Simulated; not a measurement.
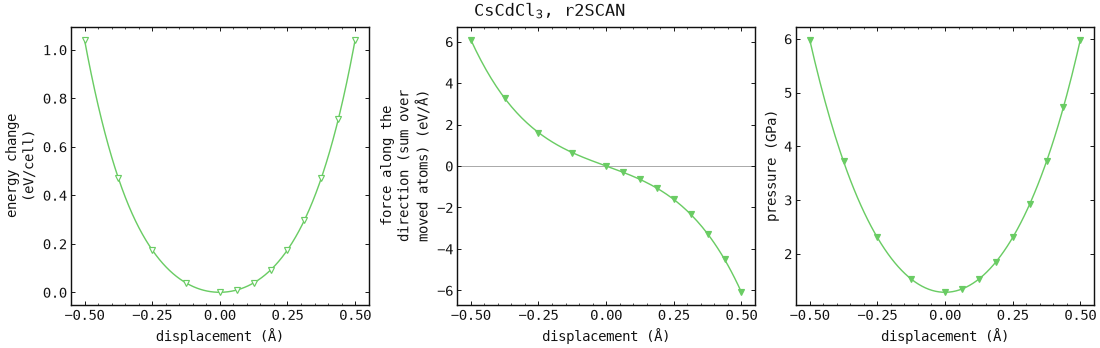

The plot gives the computed energy change, force along the direction (sum over moved atoms) and pressure against displacement for CsCdCl₃, space group Pm-3m (No. 221).

Structure:
```
CELL_PARAMETERS angstrom
5.20000 0.00000 0.00000
0.00000 5.20000 0.00000
0.00000 0.00000 5.20000
ATOMIC_POSITIONS crystal
Cs 0.00000 0.00000 0.00000
Cd 0.50000 0.50000 0.50000
Cl 0.00000 0.50000 0.50000
Cl 0.50000 0.00000 0.50000
Cl 0.50000 0.50000 0.00000
```

How it was computed, with an electronic-structure code: all atoms of one element of a crystal moved along a line, all else fixed, by plane-wave density functional theory with PAW datasets, free energies less that of the undisturbed cell, pressure positive in compression; scalar-relativistic. Level: r2SCAN, no spin polarisation.

- wave cutoff: 500 eV
- k mesh: 6×6×6
- occupations: Gaussian
- smearing width: 0.05 eV
- k shift: (0, 0, 0) (mesh steps)
- start: as given
- moved element: Cl
- direction: (0, 0, 1) (Cartesian unit vector)

The points at displacement −0.375, −0.125, 0.25 and 0.5 follow from computed ones by symmetry.

Is the starting structure at a minimum along this coordinate?

Yes: the energy rises on both sides of the starting structure, which is therefore a minimum along this path.

How does the force along the direction (sum over moved atoms) vary with displacement?

It falls from 6.1 eV/Å at displacement −0.5000 Å to −6.1 eV/Å at 0.5000 Å, and changes sign near 0.00 Å.

Limits of the calculation: reference crystal is not relaxed.

The computed values:

```json
{"displacement (Å)": "-0.5000", "energy change (eV/cell)": "1.04", "force along the direction (sum over moved atoms) (eV/Å)": "6.1", "pressure (GPa)": "5.983"}
{"displacement (Å)": "-0.3750", "energy change (eV/cell)": "0.47", "force along the direction (sum over moved atoms) (eV/Å)": "3.3", "pressure (GPa)": "3.717"}
{"displacement (Å)": "-0.2500", "energy change (eV/cell)": "0.17", "force along the direction (sum over moved atoms) (eV/Å)": "1.6", "pressure (GPa)": "2.301"}
{"displacement (Å)": "-0.1250", "energy change (eV/cell)": "0.04", "force along the direction (sum over moved atoms) (eV/Å)": "0.6", "pressure (GPa)": "1.527"}
{"displacement (Å)": "0.0000", "energy change (eV/cell)": "0.00", "force along the direction (sum over moved atoms) (eV/Å)": "0.0", "pressure (GPa)": "1.281"}
{"displacement (Å)": "0.0625", "energy change (eV/cell)": "0.01", "force along the direction (sum over moved atoms) (eV/Å)": "-0.3", "pressure (GPa)": "1.342"}
{"displacement (Å)": "0.1250", "energy change (eV/cell)": "0.04", "force along the direction (sum over moved atoms) (eV/Å)": "-0.6", "pressure (GPa)": "1.527"}
{"displacement (Å)": "0.1875", "energy change (eV/cell)": "0.09", "force along the direction (sum over moved atoms) (eV/Å)": "-1.1", "pressure (GPa)": "1.843"}
{"displacement (Å)": "0.2500", "energy change (eV/cell)": "0.17", "force along the direction (sum over moved atoms) (eV/Å)": "-1.6", "pressure (GPa)": "2.301"}
{"displacement (Å)": "0.3125", "energy change (eV/cell)": "0.30", "force along the direction (sum over moved atoms) (eV/Å)": "-2.3", "pressure (GPa)": "2.918"}
{"displacement (Å)": "0.3750", "energy change (eV/cell)": "0.47", "force along the direction (sum over moved atoms) (eV/Å)": "-3.3", "pressure (GPa)": "3.717"}
{"displacement (Å)": "0.4375", "energy change (eV/cell)": "0.71", "force along the direction (sum over moved atoms) (eV/Å)": "-4.5", "pressure (GPa)": "4.726"}
{"displacement (Å)": "0.5000", "energy change (eV/cell)": "1.04", "force along the direction (sum over moved atoms) (eV/Å)": "-6.1", "pressure (GPa)": "5.983"}
```

Time and hardware: 9 of the runs behind this (r2SCAN single point; inputs of 5 atoms) took 16 to 47 s of wall time each (median 35 s), on one thread of Arm Neoverse V1. Launch command: `dft run input.yaml --threads 1 --pin off --max-ram 2560MiB --backend cpu --events-out ev --progress --plain --runs-dir out`. The hosts were shared, and the program was a development build.
